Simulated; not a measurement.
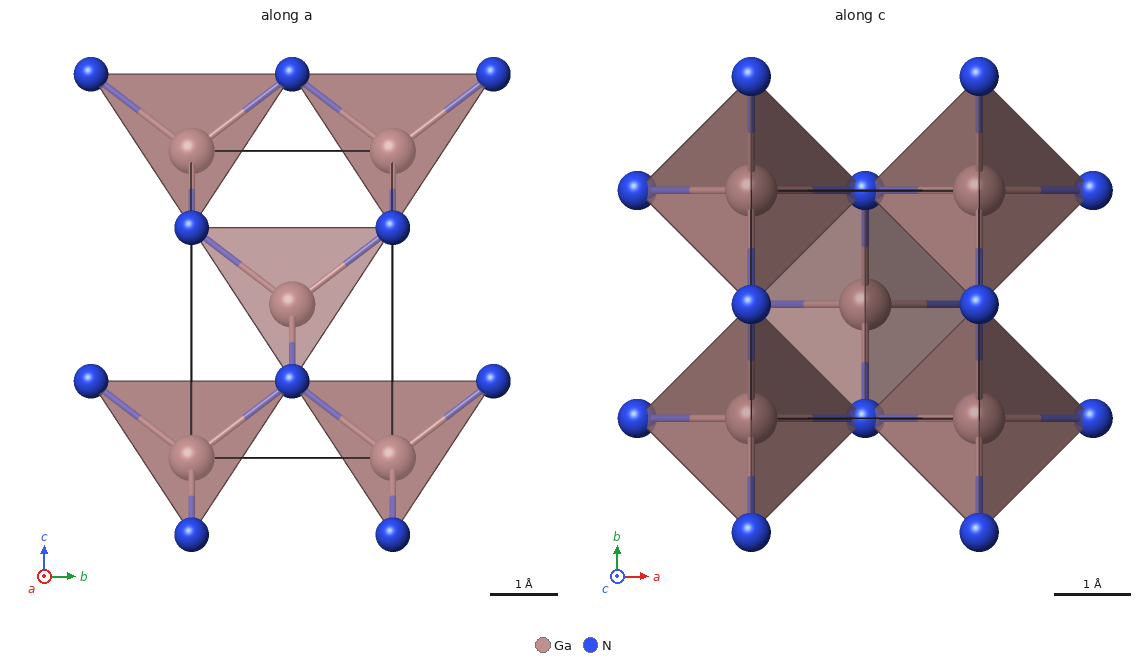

We look at a polyhedral model of the crystal along the a axis and along the c axis. The lines enclose the conventional unit cell; boundary atoms appear with their images. Some neighbours outside the box are added.

GaN, space group I-4m2 (No. 119), a = 3.03 Å, b = 3.03 Å, c = 4.62 Å, α = 90.00°, β = 90.00°, γ = 90.00°.

Calculation details: unnamed code, DFT r2SCAN, scalar-relativistic, plane waves, PAW; a cutoff energy of 500 eV, k-points about 0.25 Å⁻¹ apart, Gaussian smearing of 0.05 eV, no spin polarisation.

Question: How large a gap does the method give, if there is one?

Answer: A semiconductor at this level, with a gap of 2.49 eV on the k-mesh (the true edges may lie between mesh points, so the gap can be somewhat smaller).

Question: Would the cell expand or shrink if it could?

Answer: The computed pressure is 15.9 GPa (compressed: it would expand). The stress isn't hydrostatic: its largest component is 19.8 GPa in size.

The initial geometry was a structure listed in the Materials Project. The cell was then strained or its atoms displaced on purpose. An electronic-structure calculation with the program was run on it.

At this level of theory the cell isn't at rest (compressed, at 16 GPa), so its distances can differ from those at equilibrium, the more so the softer the solid.

Cost: the r2SCAN single point behind this (2 atoms in its input) took 3.9 s of wall time on one thread (processor not recorded). The program was a development build.
